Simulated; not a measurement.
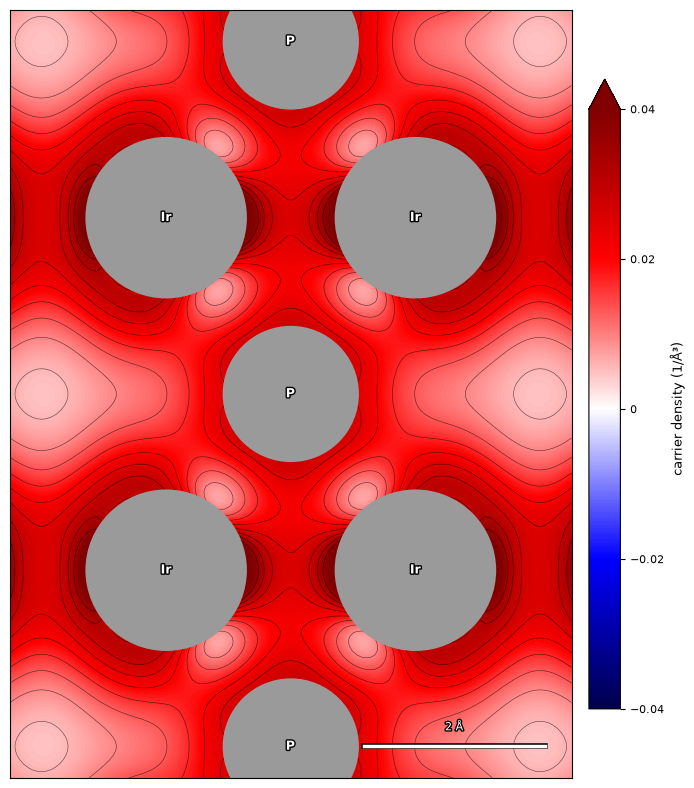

The picture shows: PIr₂. Where the hole sits when 0.1 electron is taken from the 3-atom cell of the calculation (uniform compensating background, atoms fixed); the change of density for each carrier, counted positive where the carrier is: a map on the (011) plane of the conventional cell, with grey discs over the atomic cores. Cores are masked to 0.8 Å (P) and 0.9 Å (Ir).

Space group Fm-3m; the calculation finds a residual pressure of about 2 GPa at this fixed cell.

These are results of DFT r2SCAN, scalar-relativistic, plane waves, PAW, not measurements.

In a PAW calculation such maps are meaningful between the atoms, not at the nuclei.

Input file:

```
crystal:
  lattice:
    - [0.0, 2.7675, 2.7675]
    - [2.7675, 0.0, 2.7675]
    - [2.7675, 2.7675, 0.0]
  atoms:
    - { symbol: P, position: [0.0, 0.0, 0.0] }
    - { symbol: Ir, position: [0.25, 0.25, 0.25] }
    - { symbol: Ir, position: [0.75, 0.75, 0.75] }
total_charge: 0.1
basis:
  ecutwfc: 500
  fft_grid_basis: typed
kpoints:
  mp_grid: { grid: [10, 10, 10] }
hamiltonian:
  xc: r2scan
  pseudopotentials: { kind: paw }
scf:
  occupations: { method: gaussian, width: 0.05 }
output:
  forces: true
  stress: true
  eigenvalues: true
  bader: true
  write_density: true
  volumetric_format: npy
```

Run with:

```sh
dft run input.yaml --threads 1 --pin off --max-ram 2560MiB --backend cpu --events-out ev --progress --plain --runs-dir out
```

The picture shows the conventional cell (a = 5.54 Å, b = 5.54 Å, c = 5.54 Å, α = 90.00°, β = 90.00°, γ = 90.00°).

> Describe the change of density.

The hole is spread through the whole cell, and no element is preferred much beyond its share of the volume, though the map shows lobes and thin regions outside the cores.
- Over the whole cell, outside the cores, it is densest at the edge of the masked core of Ir.
- The counter-flow of charge adds up to under 0.1 e for each carrier.
- These are shares of the net change, screening included; the states that take the carrier can be more concentrated.

Run times: 43 s (hole) and 45 s (base cell), on 1 thread of Arm Neoverse N1 (shared host).
